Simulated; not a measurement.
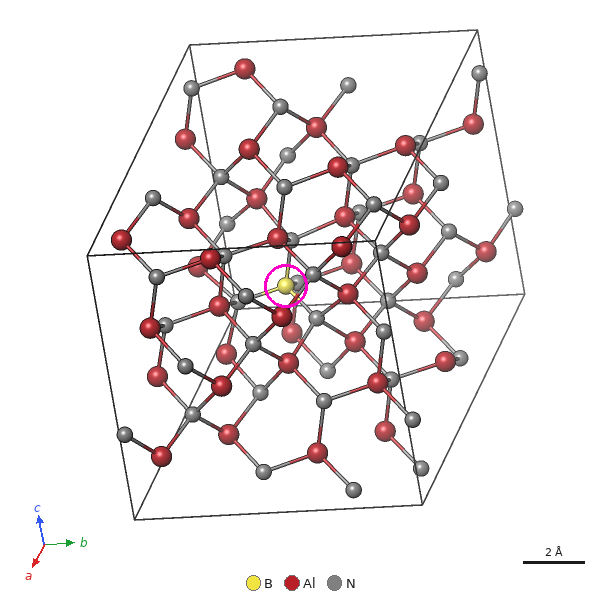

The figure gives a ball-and-stick picture of the atoms, viewed from a general direction. The lines enclose the supercell; boundary atoms appear with their images. The host is AlN, in a cell of 64 sites, and the cell is neutral. A ring marks the defect's site.

### Spot the defect.

Boron on an aluminium site (a substitutional impurity). It is bonded to four N in a tetrahedral arrangement at about 1.7 Å.

The atoms were relaxed in the host's cell with the program, DFT PBE, scalar-relativistic, plane waves, PAW.

The PBE relaxation behind this (64 atoms in its input) took 1.7 min on 8 threads of Arm Neoverse V1, with a peak memory of 2.7 GiB. The machine was shared, and the program was a development build.
